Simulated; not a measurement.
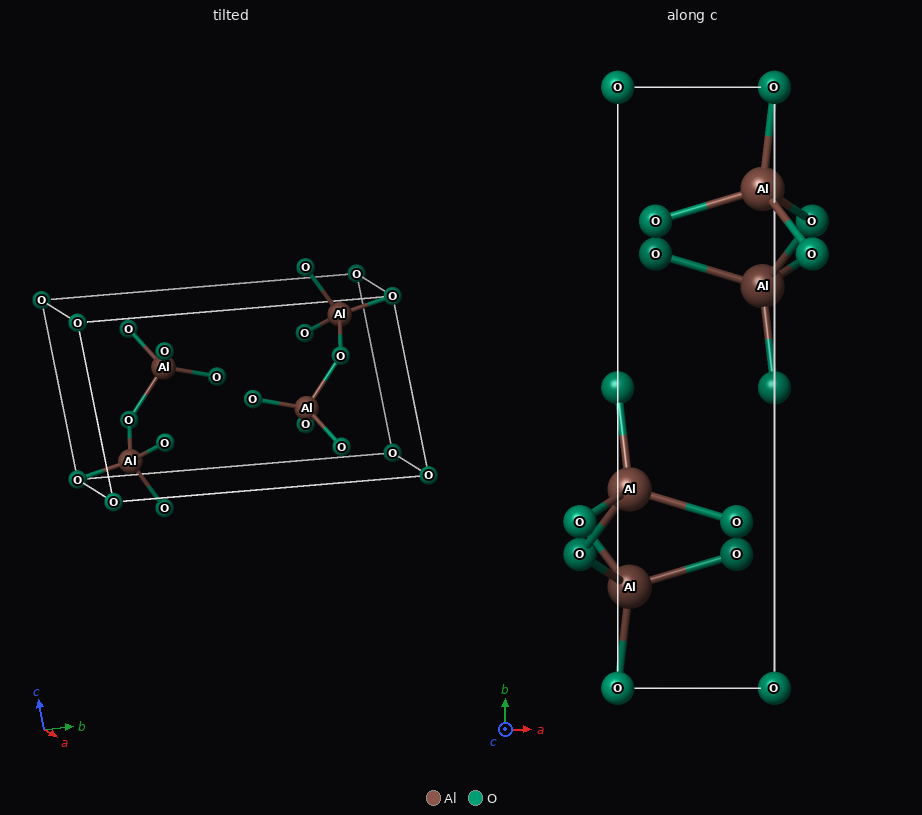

Ball-and-stick drawing of the structure, looking slightly off an axis and along the c axis. The parallelepiped is the conventional unit cell. Some neighbours outside the box are added.

Al2O3, space group P2_1/c (No. 14), a = 2.97 Å, b = 9.57 Å, c = 5.47 Å, α = 90.00°, β = 122.93°, γ = 90.00°.

Calculation details: unnamed code, DFT LDA, scalar-relativistic, plane waves, PAW; plane waves up to 420 eV, k-points about 0.26 Å⁻¹ apart, Gaussian smearing of 0.05 eV, no spin polarisation.

### Is it conducting or gapped at this level?

An insulator at this level, with a gap of 3.47 eV on the k-mesh (the true edges may lie between mesh points, so the gap can be somewhat smaller).

### Give the pressure and its sign.

The computed pressure is -0.1 GPa, close to zero.

Provenance: a structure listed in the Materials Project. The cell was then strained or its atoms displaced on purpose. It was the input of a calculation with the program.

Cost: a run of the LDA single point behind this (10 atoms in its input) took 13 s of wall time on 2 threads of Intel Xeon Platinum 8488C (Sapphire Rapids), with a peak memory of 0.58 GiB. The host was shared, so the time is rough. The program was a development build.
